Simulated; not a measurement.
**BP: density, localisation and related maps**

Input file:

```
crystal:
  lattice:
    - [0.0, 0.0, -5.3056159552]
    - [4.7996152817, 2.771059175, 0.0]
    - [1.0e-10, -5.5421183499, 0.0]
  atoms:
    - { symbol: B, position: [0.4996208853, 0.6666666667, 0.6666666667] }
    - { symbol: B, position: [0.4996208853, 0.3333333333, 1.0] }
    - { symbol: B, position: [0.4996208853, 1.0, 0.3333333333] }
    - { symbol: B, position: [0.9996208853, 0.3333333333, 0.3333333333] }
    - { symbol: B, position: [0.9996208853, 1.0, 0.6666666667] }
    - { symbol: B, position: [0.9996208853, 0.6666666667, 0.0] }
    - { symbol: P, position: [0.1253791147, 0.6666666667, 0.6666666667] }
    - { symbol: P, position: [0.1253791147, 0.3333333333, 1.0] }
    - { symbol: P, position: [0.1253791147, 1.0, 0.3333333333] }
    - { symbol: P, position: [0.6253791147, 0.3333333333, 0.3333333333] }
    - { symbol: P, position: [0.6253791147, 1.0, 0.6666666667] }
    - { symbol: P, position: [0.6253791147, 0.6666666667, 0.0] }
basis:
  ecutwfc: 420
  xc_grid: 2
kpoints:
  mp_grid: { grid: [3, 3, 3], shift: [0.0, 0.0, 0.0] }
hamiltonian:
  xc: pbe
scf:
  occupations: { method: gaussian, width: 0.01 }
output:
  forces: true
  stress: true
  eigenvalues: true
  write_density: true
  write_potential: true
  elf: true
  volumetric_format: npy
```

Launched as:

```sh
dft run input.yaml --threads 4 --pin off --max-ram 8192MiB --backend cpu --events-out ev --progress --plain --runs-dir out
```

Space group P6₃mc; a cell that goes back to a database of computed crystals (as listed there, or changed since), not necessarily the ambient phase.

These are results of DFT PBE, scalar-relativistic, plane waves, PAW, not measurements.

In a PAW calculation such maps are meaningful between the atoms, not at the nuclei.

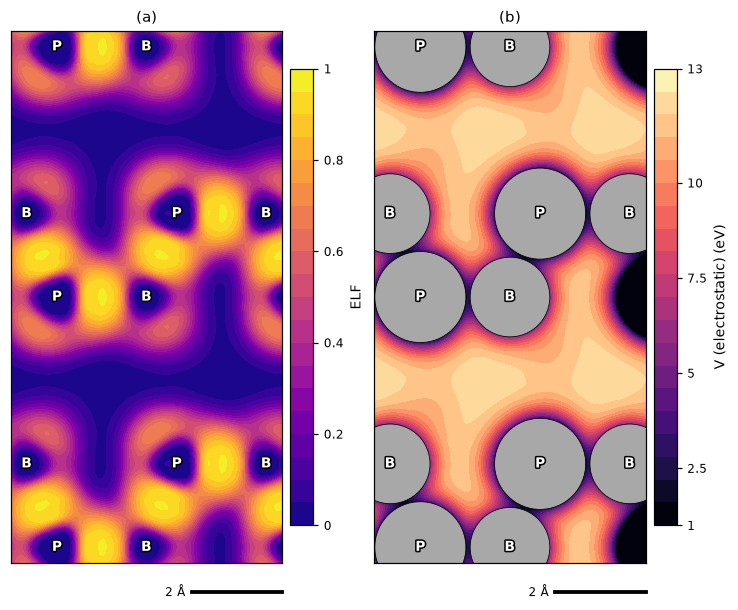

Figure 1. (a) electron localisation function; (b) electrostatic potential energy of an electron on the (010) plane of the calculation cell. Grey discs cover the atomic cores in the potential map.

Read the bonding off the picture.

Answer. The section cuts through B and P sites.
B–P (1.96 Å): the ELF peaks at about 0.95 between the atoms (localised, covalent bonding).
Outside the cores the potential energy rises away from the atoms and is highest about 1.9 Å from the nearest atoms; its zero is arbitrary.

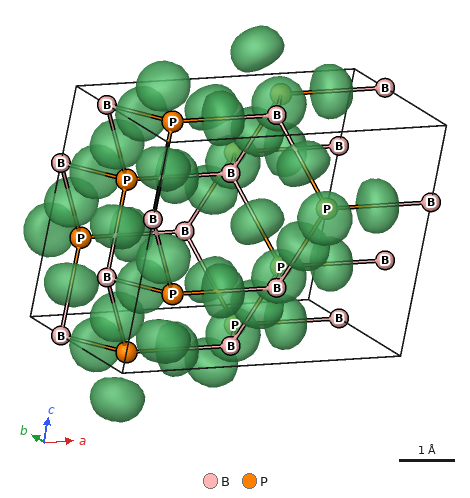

Figure 2. Isosurface of the ELF at 0.85 (green), seen slightly off an axis. Core shells and regions of very low density are left out. Sticks mark near contacts.

Identify the bonds, lone pairs and shells in this picture.

Answer. The ELF exceeds this value in 24 regions between bonded B–P atoms (shared pairs), counted in one cell of 12 atoms. Any copies at cell faces, edges or corners count once.

Does the calculation make it a metal, or give it a gap?

Answer. It is gapped, with a Kohn–Sham gap of 1.1 eV at the computed k-points (the band edges may lie off the mesh, which would make the gap smaller).

Timing: a run of the PBE single point behind this (12 atoms in its input) took 1.4 s of wall time on 4 threads of Arm Neoverse V1, with a peak memory of 0.39 GiB. The host was shared with other jobs. The program was a development build.
